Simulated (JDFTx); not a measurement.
## Electronic-structure run of C

System: C (Fd-3m, 2 atoms in the cell).
Method: Kohn-Sham DFT of a periodic cell, LDA, PseudoDojo-SR-LDA-0.4.1-standard, no spin polarisation (JDFTx 1.7.0 (patched build)).

The structure derives from an entry of the Crystallography Open Database.

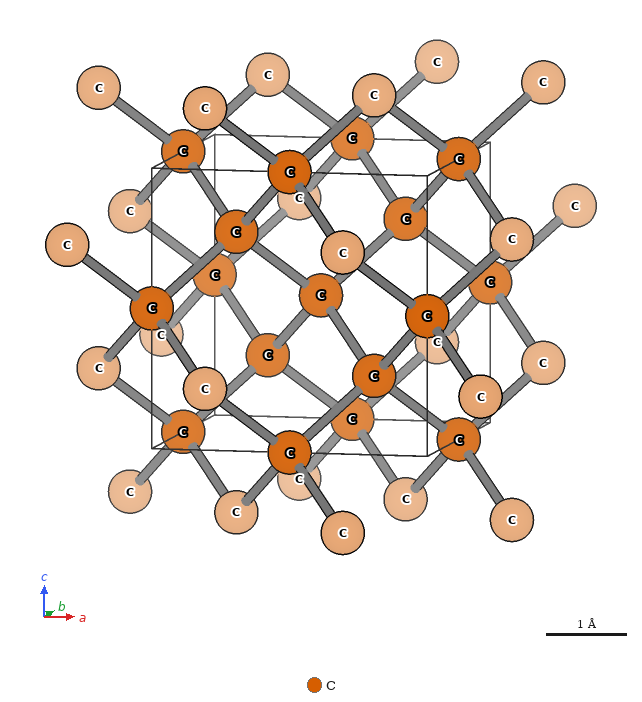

Figure 1. The structure (ball-and-stick view of the cell 4 times as large as that of the calculation, set on its symmetry axes, seen slightly off an axis; neighbours outside the cell are drawn fainter). Near neighbours in the crystal (not all of them lie inside the picture): C has 4 C at 1.54 Å.

**Input**
```
lattice \
    0.0000000000     1.7833700000     1.7833700000 \
    1.7833700000     0.0000000000     1.7833700000 \
    1.7833700000     1.7833700000     0.0000000000
latt-scale 1.889726124626 1.889726124626 1.889726124626
coords-type Lattice
ion C      0.7500000000     0.7500000000     0.7500000000 1
ion C      0.5000000000     0.5000000000     0.5000000000 1

ion-species pseudo/C.upf
elec-cutoff 41 328
elec-ex-corr lda-PW
elec-smearing Fermi 0.0018374661
elec-n-bands 9
electronic-minimize nIterations 30 energyDiffThreshold 1e-06
davidson-band-ratio 1.3
forces-output-coords Cartesian
include path.kpoints
symmetries none
fix-electron-density run.$VAR

dump-name bands.$VAR
dump End Ecomponents EigStats BandEigs Kpoints Forces
```

**File path.kpoints**
```
kpoint +0.0000000000 +0.0000000000 +0.0000000000 0.020000000000
kpoint +0.0714285714 +0.0000000000 +0.0714285714 0.020000000000
kpoint +0.1428571429 +0.0000000000 +0.1428571429 0.020000000000
kpoint +0.2142857143 +0.0000000000 +0.2142857143 0.020000000000
kpoint +0.2857142857 +0.0000000000 +0.2857142857 0.020000000000
kpoint +0.3571428571 +0.0000000000 +0.3571428571 0.020000000000
kpoint +0.4285714286 +0.0000000000 +0.4285714286 0.020000000000
kpoint +0.5000000000 +0.0000000000 +0.5000000000 0.020000000000
kpoint +0.5000000000 +0.0833333333 +0.5833333333 0.020000000000
kpoint +0.5000000000 +0.1666666667 +0.6666666667 0.020000000000
kpoint +0.5000000000 +0.2500000000 +0.7500000000 0.020000000000
kpoint +0.4375000000 +0.3125000000 +0.7500000000 0.020000000000
kpoint +0.3750000000 +0.3750000000 +0.7500000000 0.020000000000
kpoint +0.3281250000 +0.3281250000 +0.6562500000 0.020000000000
kpoint +0.2812500000 +0.2812500000 +0.5625000000 0.020000000000
kpoint +0.2343750000 +0.2343750000 +0.4687500000 0.020000000000
kpoint +0.1875000000 +0.1875000000 +0.3750000000 0.020000000000
kpoint +0.1406250000 +0.1406250000 +0.2812500000 0.020000000000
kpoint +0.0937500000 +0.0937500000 +0.1875000000 0.020000000000
kpoint +0.0468750000 +0.0468750000 +0.0937500000 0.020000000000
kpoint +0.0000000000 +0.0000000000 +0.0000000000 0.020000000000
kpoint +0.0833333333 +0.0833333333 +0.0833333333 0.020000000000
kpoint +0.1666666667 +0.1666666667 +0.1666666667 0.020000000000
kpoint +0.2500000000 +0.2500000000 +0.2500000000 0.020000000000
kpoint +0.3333333333 +0.3333333333 +0.3333333333 0.020000000000
kpoint +0.4166666667 +0.4166666667 +0.4166666667 0.020000000000
kpoint +0.5000000000 +0.5000000000 +0.5000000000 0.020000000000
kpoint +0.5250000000 +0.4500000000 +0.5250000000 0.020000000000
kpoint +0.5500000000 +0.4000000000 +0.5500000000 0.020000000000
kpoint +0.5750000000 +0.3500000000 +0.5750000000 0.020000000000
kpoint +0.6000000000 +0.3000000000 +0.6000000000 0.020000000000
kpoint +0.6250000000 +0.2500000000 +0.6250000000 0.020000000000
kpoint +0.5625000000 +0.2500000000 +0.6875000000 0.020000000000
kpoint +0.5000000000 +0.2500000000 +0.7500000000 0.020000000000
kpoint +0.5000000000 +0.2916666667 +0.7083333333 0.020000000000
kpoint +0.5000000000 +0.3333333333 +0.6666666667 0.020000000000
kpoint +0.5000000000 +0.3750000000 +0.6250000000 0.020000000000
kpoint +0.5000000000 +0.4166666667 +0.5833333333 0.020000000000
kpoint +0.5000000000 +0.4583333333 +0.5416666667 0.020000000000
kpoint +0.5000000000 +0.5000000000 +0.5000000000 0.020000000000
kpoint +0.4791666667 +0.4791666667 +0.5416666667 0.020000000000
kpoint +0.4583333333 +0.4583333333 +0.5833333333 0.020000000000
kpoint +0.4375000000 +0.4375000000 +0.6250000000 0.020000000000
kpoint +0.4166666667 +0.4166666667 +0.6666666667 0.020000000000
kpoint +0.3958333333 +0.3958333333 +0.7083333333 0.020000000000
kpoint +0.3750000000 +0.3750000000 +0.7500000000 0.020000000000
kpoint +0.6250000000 +0.2500000000 +0.6250000000 0.020000000000
kpoint +0.5833333333 +0.1666666667 +0.5833333333 0.020000000000
kpoint +0.5416666667 +0.0833333333 +0.5416666667 0.020000000000
kpoint +0.5000000000 +0.0000000000 +0.5000000000 0.020000000000
```

Launch command:
```bash
jdftx -c 1 -i bands.in -o bands.out
```

**What the program printed**
```
*************** JDFTx 1.7.0 (patched build) ***************

Input parsed successfully to the following command list (including defaults):
[... the input with its defaults ...]

---------- Initializing the Grid ----------
R =
[            0      3.37008      3.37008  ]
[      3.37008            0      3.37008  ]
[      3.37008      3.37008            0  ]
unit cell volume = 76.551
G =
[  -0.932201   0.932201   0.932201  ]
[   0.932201  -0.932201   0.932201  ]
[   0.932201   0.932201  -0.932201  ]
Minimum fftbox size, Smin = [  40  40  40  ]
Chosen fftbox size, S = [  40  40  40  ]

---------- Initializing tighter grid for wavefunction operations ----------
R =
[            0      3.37008      3.37008  ]
[      3.37008            0      3.37008  ]
[      3.37008      3.37008            0  ]
unit cell volume = 76.551
G =
[  -0.932201   0.932201   0.932201  ]
[   0.932201  -0.932201   0.932201  ]
[   0.932201   0.932201  -0.932201  ]
Minimum fftbox size, Smin = [  28  28  28  ]
Chosen fftbox size, S = [  28  28  28  ]

---------- Exchange Correlation functional ----------
Initalized Slater LDA exchange.
Initalized Perdew-Wang LDA correlation.

---------- Setting up pseudopotentials ----------
Width of ionic core gaussian charges (only for fluid interactions / plotting) set to 0

Reading pseudopotential file 'pseudo/C.upf':
  'C' pseudopotential, 'SLA  PW   NOGX NOGC' functional
  Generated using ONCVPSP code by D. R. Hamann
  4 valence electrons, 2 orbitals, 4 projectors, 1001 radial grid points, with lMax = 1
    2S    l: 0   occupation:  2.0   eigenvalue: -0.501235
    2P    l: 1   occupation:  2.0   eigenvalue: -0.199029
  Core radius for overlap checks: 1.21 bohrs.

Initialized 1 species with 2 total atoms.

Folded 50 k-points by 1x1x1 to 50 k-points.

---------- Setting up k-points, bands, fillings ----------
No reducable k-points.
Computing the number of bands and number of electrons
Calculating initial fillings.
nElectrons:   8.000000   nBands: 9   nStates: 50

----- Setting up reduced wavefunction bases (one per k-point) -----
average nbasis = 959.060 , ideal nbasis = 959.888

---------- Setting up ewald sum ----------
Optimum gaussian width for ewald sums = 1.530632 bohr.
Real space sum over 1331 unit cells with max indices [  5  5  5  ]
Reciprocal space sum over 2197 terms with max indices [  6  6  6  ]

---------- Allocating electronic variables ----------
Reading n from file 'run.n' ... done
Initializing wave functions:  linear combination of atomic orbitals
Note: number of bands (9) exceeds available atomic orbitals (8)

----------- Band structure minimization -------------
Minimization will be done independently for each quantum number.

---- Minimization of quantum number:     0  [ +0.0000000 +0.0000000 +0.0000000 ]  0.040000000 ----
BandDavidson: Iter:   0  Eband: +0.249449269977408
BandDavidson: Iter:   1  Eband: +0.220038933798867  dEband: -2.941034e-02
BandDavidson: Iter:   2  Eband: +0.215423929523485  dEband: -4.615004e-03
BandDavidson: Iter:   3  Eband: +0.214755249892594  dEband: -6.686796e-04
[... 568 lines of inner loops ...]
BandDavidson: Iter:   5  Eband: +0.214440149223297  dEband: -3.296300e-06
BandDavidson: Iter:   6  Eband: +0.214439466671462  dEband: -6.825518e-07
BandDavidson: Converged (dEband<1.000000e-06)
	FillingsUpdate:  mu: +0.540589660  nElectrons: 8.000000

Dumping 'bands.eigStats' ...
	eMin: -0.302079 at state 20 ( [ +0.000000 +0.000000 +0.000000 ] spin 0 )
	HOMO: +0.482449 at state 20 ( [ +0.000000 +0.000000 +0.000000 ] spin 0 )
	mu  : +0.540590
	LUMO: +0.634533 at state 5 ( [ +0.357143 +0.000000 +0.357143 ] spin 0 )
	eMax: +1.324072 at state 49 ( [ +0.500000 +0.000000 +0.500000 ] spin 0 )
	HOMO-LUMO gap: +0.152083
	Optical gap  : +0.204314 at state 0 ( [ +0.000000 +0.000000 +0.000000 ] spin 0 )
Done!
```

**Key numbers**

- outcome: converged
- space group (tolerance 0.01 Å): Fd-3m (227)
- electrons treated: 8
- gap on the band path: 4.14 eV
- hardware: 1 thread of Arm Neoverse V2, 24 GiB of memory available, shared host
- wall time: 3.4 s
- peak memory: 0.09 GiB
